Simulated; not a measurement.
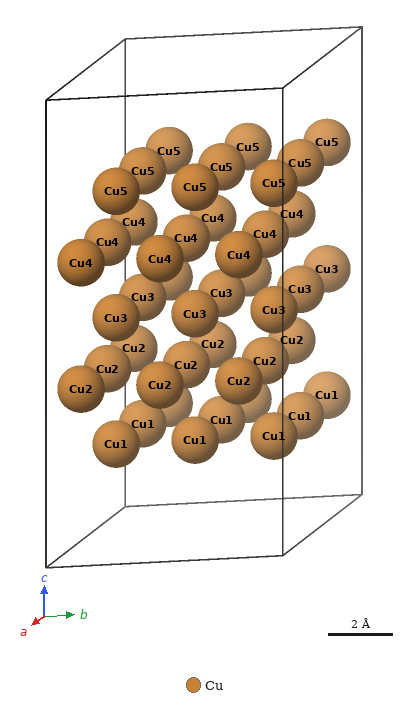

**Figure 1.** The input geometry of run 1 (spheres-only view of the 3 × 3 repeat of the cell, with the vacuum cut short, seen slightly off an axis; atoms are numbered from 1 in the order of the input).

**Cu: a failed or faulty run and its cure**

System: Cu (slab, 5 atoms in the cell).
Method of run 1: DFT PBEsol, scalar-relativistic, plane waves, PAW.

The structure derives from a Materials Project entry. Text and figures count atoms from 1; the logs count them from 0 in places.

**Input, run 1**
```yaml
crystal:
  lattice:
    - [2.5205910252, 0.0, 0.0]
    - [-1.2602955126, 2.1828958604, 0.0]
    - [0.0, 0.0, 23.2330465351]
  atoms:
    - { symbol: Cu, position: [0.3333333333, 0.6666666667, 0.3228160366] }
    - { symbol: Cu, position: [0.6666666667, 0.3333333333, 0.4114080183] }
    - { symbol: Cu, position: [0.3333333333, 0.6666666667, 0.5] }
    - { symbol: Cu, position: [0.6666666667, 0.3333333333, 0.5885919817] }
    - { symbol: Cu, position: [0.3333333333, 0.6666666667, 0.6771839634] }
basis:
  ecutwfc: 420
kpoints:
  mp_grid: { grid: [15, 15, 1] }
hamiltonian:
  xc: pbesol
scf:
  occupations: { method: gaussian, width: 0.1 }
  n_extra_bands: 0
output:
  forces: true
  stress: true
  eigenvalues: true
efield:
  axis: 3
  dipole_correction: true
  ramp_width: 0.04
```

Launched with:
```bash
dft run input.yaml --threads 1 --pin off --max-ram 2560MiB --backend cpu --events-out ev --progress --plain --runs-dir out
```

Hardware: 1 thread of Intel Xeon @ 2.50GHz (Skylake/Cascade Lake), 32 GiB of memory available, shared host.

**Output (run 1)**
```
Error: inconsistent input (scf.n_extra_bands, scf.occupations.method): n_bands = 48 leaves no empty band above the 48 bands per channel that the deck's 95 electrons occupy, and the occupations search for the Fermi level (a smearing at a finite width, or tetrahedra): a level found among occupied bands alone can fill a metal as an insulator; raise scf.n_extra_bands until at least 49 bands are solved (omitted, it auto-derives to 57) (see scf.n_extra_bands in the input reference)
```

Question: What should be changed in this input?

Answer: The program refused the input: “inconsistent input (scf.n_extra_bands, scf.occupations.method): n_bands = 48 leaves no empty band above the 48 bands per channel that the deck's 95 electrons occupy, and the occupations search for the Fermi level (a smearing at a finite width, or tetrahedra): a level found among occupied bands alone can fill a metal as an insulator …”

A run of the same system that converges differs from this input as follows (lines with − go, lines with + come):
```diff
-  n_extra_bands: 0
```

**Output, shortened to warnings, some set-up lines, iterations and results (run 2)**
```
Basis set: ecut = 420 eV, 2519 PW (Γ), exchange–correlation on 36×36×320 points (8 copies of the dense FFT grid, shifted against one another)
Symmetry: 6 space group operations
k-points: 27 of 225 (time reversal used)
Initial density: superposition of atomic densities (neutral atoms: chi_scale 0, normalization atom), corrected by the library's trained network
[...]
SCF iter   1: F=—  HF=-32942.753834 eV  |F-HF|=—  |Δ(HF+E_count)|=         —  Δρ=1.42e-2  dr2=1.86e-1  ethr=1.77e-3  p=0.000 e·Å  D=1.29e-13 V/Å  ΔV_dip=-0.00 eV  …
SCF iter   2: F=—  HF=-32943.034579 eV  |F-HF|=—  |Δ(HF+E_count)|=   2.81e-1  Δρ=4.12e-2  dr2=1.18e0  ethr=1.96e-4  p=0.000 e·Å  D=1.75e-5 V/Å  ΔV_dip=-0.00 eV  …
SCF iter   3: F=—  HF=-32942.724802 eV  |F-HF|=—  |Δ(HF+E_count)|=   3.10e-1  Δρ=2.98e-3  dr2=6.88e-3  ethr=1.96e-4  p=0.000 e·Å  D=8.50e-6 V/Å  ΔV_dip=-0.00 eV  …
SCF iter   4: F=—  HF=-32942.723032 eV  |F-HF|=—  |Δ(HF+E_count)|=   1.77e-3  Δρ=8.46e-4  dr2=6.91e-4  ethr=7.25e-6  p=0.000 e·Å  D=1.59e-6 V/Å  ΔV_dip=-0.00 eV  …
SCF iter   5: F=—  HF=-32942.722967 eV  |F-HF|=—  |Δ(HF+E_count)|=   6.43e-5  Δρ=3.95e-4  dr2=2.03e-4  ethr=7.27e-7  p=0.000 e·Å  D=4.81e-6 V/Å  ΔV_dip=-0.00 eV  …
SCF iter   6: F=—  HF=-32942.722999 eV  |F-HF|=—  |Δ(HF+E_count)|=   3.12e-5  Δρ=1.81e-4  dr2=3.94e-5  ethr=2.13e-7  p=0.000 e·Å  D=2.64e-6 V/Å  ΔV_dip=-0.00 eV  …
SCF iter   7: F=—  HF=-32942.723008 eV  |F-HF|=—  |Δ(HF+E_count)|=   9.09e-6  Δρ=5.73e-5  dr2=8.76e-6  ethr=4.15e-8  p=0.000 e·Å  D=2.27e-6 V/Å  ΔV_dip=-0.00 eV  …
SCF iter   8: F=—  HF=-32942.723009 eV  |F-HF|=—  |Δ(HF+E_count)|=   1.65e-6  Δρ=5.93e-5  dr2=3.01e-6  ethr=9.23e-9  p=0.000 e·Å  D=4.19e-7 V/Å  ΔV_dip=-0.00 eV  …
SCF iter   9: F=—  HF=-32942.723009 eV  |F-HF|=—  |Δ(HF+E_count)|=   2.06e-7  Δρ=1.17e-5  dr2=1.84e-7  ethr=3.17e-9  p=0.000 e·Å  D=6.62e-7 V/Å  ΔV_dip=-0.00 eV  …
SCF iter  10: F=-32942.723009 eV  HF=-32942.723009 eV  |F-HF|=8.63e-8  |Δ(HF+E_count)|=   1.05e-7  Δρ=4.09e-6  dr2=1.97e-8  ethr=1.05e-10  p=-0.000 e·Å  D=-7.08e-8 V/Å  …
SCF 1 converged in 10 iterations: F = -32942.723009 eV  dr2 = 1.97e-8
SCF converged after 10 iterations
Free energy (F): -32942.723009 eV
Harris-Foulkes:  -32942.723009 eV  (|F-HF|=8.63e-8)
Internal energy: -32942.716217 eV  (E = F + TS)
E sigma→0 (E₀):  -32942.719613 eV
Entropy (-TS):   -0.006793 eV (-1.359 meV/atom)
Fermi energy:    5.016609 eV
Dipole field:    D = -0.000034 V/Å  (p = -0.000024 e·Å, saw-weighted, corrected)
Work function:   Φ+ = 4.9983 eV   Φ− = 4.9975 eV
Levels:          The Fermi level and band energies are counted from a zero that moves with the ramp; work functions are not
--- Per-component energies (eV) ---
  E_band       = -2901.587580
  E_kinetic    = 1501.457960
  E_local      = -202703.295262  (includes V_loc(G=0)·N_el)
  E_nonlocal   = 1960.684458
  E_hartree    = 99583.381374
  E_xc         = -444.002096
  E_vxc        = -575.417947  (∫ρ·V_xc dr)
  E_paw        = -8134.195728  (= ΣΔE_a)
  E_vpaw       = -2251.801387  (= ΣTr[D̂ρ^β])
  E_aug_tail   = 0.001231  (compensation charges beyond the density's cutoff)
  E_efield     = 0.000000  (sawtooth field / dipole correction)
  E_vefield    = 0.000000  (∫n·V_field dr)
  E_ewald      = 75292.220835
  E_core_change = 1.031011  (= ΣΔE_core)
  E_smearing   = -0.006793  (= −TS)
  E_closure    = -0.000000  (closes the sum)
  Σ components = -32942.723009   (vs F -32942.723009, Δ=0.00e0)
--- Forces (eV/Å), atoms counted from 1 ---
  atom   1  Cu    -0.00000000     0.00000000     0.06437508
  atom   2  Cu     0.00000000     0.00000000    -0.08888416
  atom   3  Cu    -0.00000000     0.00000000    -0.00000139
  atom   4  Cu    -0.00000000    -0.00000000     0.08888549
  atom   5  Cu     0.00000000    -0.00000000    -0.06436253
  max |Σ_I F_I| component: 1.25e-5 eV/Å
--- Stress (GPa, compression-positive) ---
       -2.110640       0.000000       0.000000
       -0.000000      -2.110640       0.000000
        0.000000      -0.000000      -0.205437
  P = ⅓ Tr σ = -1.4756 GPa (-14.756 kbar)
```

**The two runs side by side**

| quantity | run 1 | run 2 |
| --- | --- | --- |
| outcome | refused | converged |
| free energy per atom (eV) | – | −6588.5446 |
| gap on the mesh (eV) | – | 0.00 |
| work function (eV) | – | 5.00 |
| largest force (eV/Å) | – | 0.089 |
| SCF iterations | – | 10 |
| irreducible k-points | – | 27 |
| plane waves at Γ | – | 2519 |
